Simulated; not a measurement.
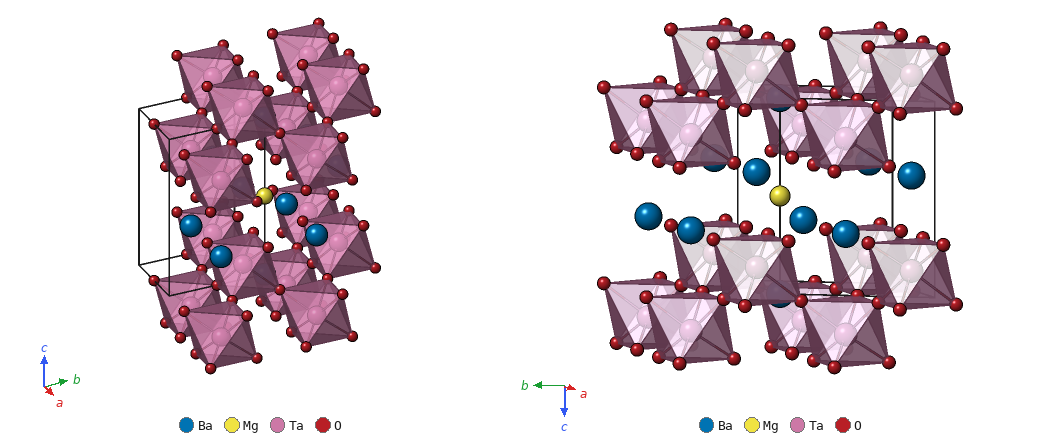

Polyhedra are drawn about Ta (bonds: O–Ta below 2.4 Å); other atoms are plain spheres. Two views of the same piece.

System Ba3MgTa2O9 (space group P-3m1, No. 164); source of the atomic positions: the end point of a relaxation with DFT, r2SCAN, plane waves, PAW.

**What figure surrounds each Ta atom, and what does it share with the other drawn polyhedra?**

Ta: TaO6 octahedron, sharing corners with three neighbours.

**How do these polyhedra hang together as a whole?**

They form layers of corner-sharing octahedra parallel to (001). Their corner atoms also have Ba and Mg as close neighbours (those links are not drawn).

Time and hardware: the r2SCAN relaxation behind this (15 atoms in its input) took 90 s of wall time on one NVIDIA H100 GPU, with 2 threads of AMD EPYC 7R13 (Zen 3). The host was shared with other jobs. The program was a development build.
